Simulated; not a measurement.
A series of calculations on BAsO4

Part 1: Relaxation

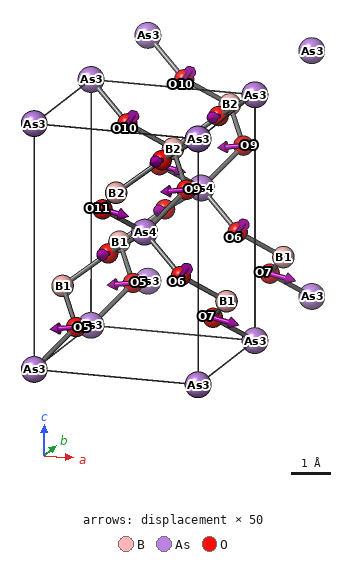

A relaxation of a crystal of BAsO4 (set up in I-4). The starting structure is drawn; purple arrows show the displacements (the part carried along by the change of the cell is left out), magnified 50 times.

The picture is a ball-and-stick view of the cell of the calculation, repeated 1 × 2 × 1 with one cell outlined, seen slightly off an axis.

Case: biaxial strain in the a-b plane of +2.0 %; c and atoms relaxed.

The calculation used DFT LDA, scalar-relativistic, plane waves, PAW. (plane-wave cutoff 420 eV; k-point mesh 6 × 6 × 4; occupations gaussian; smearing width 0.02 eV; no spin polarisation; cell relaxed at fixed a, b, gamma; force threshold 0.008 eV/Å; at most 40 steps)

Q: Atoms of which element are displaced furthest, and by how much?

A: Oxygen: up to 0.015 Å, against 0.000 Å for arsenic.

Q: What did the optimiser do to the structure, and how much energy did it gain?

A: The energy falls by 1.7 meV per atom in 5 accepted moves (7 points after the start). Largest force component: 0.25 eV/Å at the start, 0.00025 eV/Å at the end. Pressure: −3.51 GPa at the start and −0.86 GPa at the end. The SCF was repeated twice at an unchanged geometry on a basis and grid sized afresh for the cell, which shifted the energy by 0.3 meV per atom at most. The largest moves relative to the cell, 0.015 Å, are those of O atoms. As and B stay in place. The drawn cell changes as follows: a = b unchanged at 4.527 Å, c 6.661 → 6.629 Å (−0.5 %); the volume changes by −0.5 %. Among the contacts that change: As–O 1.696 → 1.686 Å, B–O 1.468 → 1.460 Å. The space group stays I-4 (No. 82).

Part 2: Relaxation

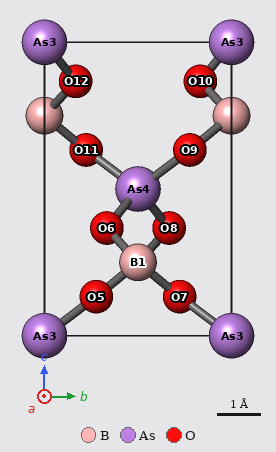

Solid BAsO₄ (set up in I-4), before the relaxation. A ball-and-stick model of the cell of the calculation, seen along the a axis.

Case: biaxial strain in the a-b plane of -2.0 %; c and atoms relaxed.

Computed with DFT LDA, scalar-relativistic, plane waves, PAW.

Input file:
```yaml
crystal:
  lattice:
    - [4.349825209, 0.0, 0.0]
    - [0.0, 4.349825209, 0.0]
    - [0.0, 0.0, 6.8226230878]
  atoms:
    - { symbol: B, position: [0.0, 0.5, 0.25] }
    - { symbol: B, position: [0.5, 0.0, 0.75] }
    - { symbol: As, position: [0.0, 0.0, 0.0] }
    - { symbol: As, position: [0.5, 0.5, 0.5] }
    - { symbol: O, position: [0.1665435958, 0.277283558, 0.1330808801] }
    - { symbol: O, position: [0.777283558, 0.3334564042, 0.3669191199] }
    - { symbol: O, position: [0.8334564042, 0.722716442, 0.1330808801] }
    - { symbol: O, position: [0.222716442, 0.6665435958, 0.3669191199] }
    - { symbol: O, position: [0.6665435958, 0.777283558, 0.6330808801] }
    - { symbol: O, position: [0.277283558, 0.8334564042, 0.8669191199] }
    - { symbol: O, position: [0.3334564042, 0.222716442, 0.6330808801] }
    - { symbol: O, position: [0.722716442, 0.1665435958, 0.8669191199] }
basis:
  ecutwfc: 420
kpoints:
  mp_grid: { grid: [6, 6, 4] }
hamiltonian:
  xc: lda
scf:
  occupations: { method: gaussian, width: 0.02 }
output:
  forces: true
  stress: true
  eigenvalues: true
relax:
  adjacent_minimum: "off"
  f_tol: 0.008
  max_steps: 40
  cell: { stress_tol: 0.015, fix: [a, b, gamma] }
```

Launched with:
```bash
dft run input.yaml --threads 1 --pin off --max-ram 2560MiB --backend cpu --events-out ev --progress --plain --runs-dir out
```

Q: What does the optimiser find from here?

A: The largest moves relative to the cell, 0.015 Å, are those of 8 atoms (O5, O6, O7, O8 and others). O8 goes roughly along +b. B and As stay in place. The volume changes by +0.5 %, with a = b unchanged at 4.350 Å, c 6.823 → 6.857 Å (+0.5 %). Near-neighbour distances that change, for instance: As3–O10 1.675 → 1.684 Å, B1–O5 1.449 → 1.457 Å. The space group stays I-4 (No. 82). After 7 accepted moves (11 points after the start) the energy has fallen by 22.7 meV per cell of the calculation. Largest force component: 0.28 eV/Å at the start, under 0.0001 eV/Å at the end. Pressure: 3.96 GPa at the start and 0.85 GPa at the end. The line search rejected the trial step at point 9 of the run, counted from 0. The SCF was repeated 3 times at an unchanged geometry on a basis and grid sized afresh for the cell, which shifted the energy by 4.1 meV per cell of the calculation at most. The run took 7.7 min on 1 thread of Arm Neoverse N1 (shared host), peak memory 0.45 GiB.

Part 3: Series

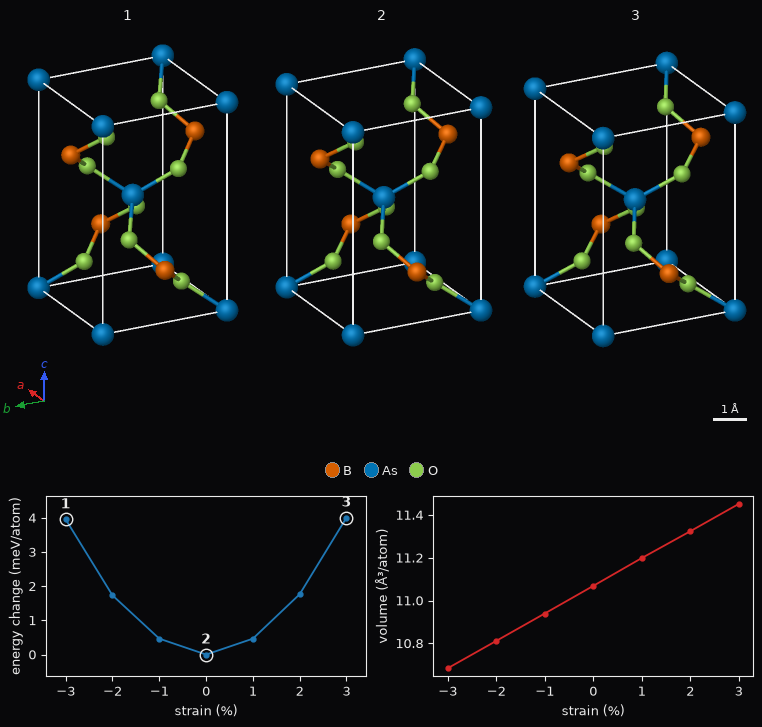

Members of a series of calculations on solid BAsO₄ (set up in I-4), marked on the first curve. A ball-and-stick model of the cell of the calculation, seen from a free direction.

Computed with DFT LDA, scalar-relativistic, plane waves, PAW. Settings: plane-wave cutoff 420 eV; k-point mesh 6 × 6 × 4; occupations gaussian; smearing width 0.02 eV; no spin polarisation.

### Which kind of strain is it, and how does the structure respond?

Biaxial strain in the a–b plane, c and atoms relaxed. 1 (strain −3.0 %): energy change 4.0 meV/atom, volume 10.68 Å³ per atom. 2 (strain 0.0 %): energy change 0.0 meV/atom, volume 11.07 Å³ per atom. 3 (strain 3.0 %): energy change 4.0 meV/atom, volume 11.45 Å³ per atom. The rest compares 1 with 3. Cell: a = b 4.305 → 4.572 Å (+6.2 %), c 6.916 → 6.575 Å (−4.9 %). Volume +7.2 %. 
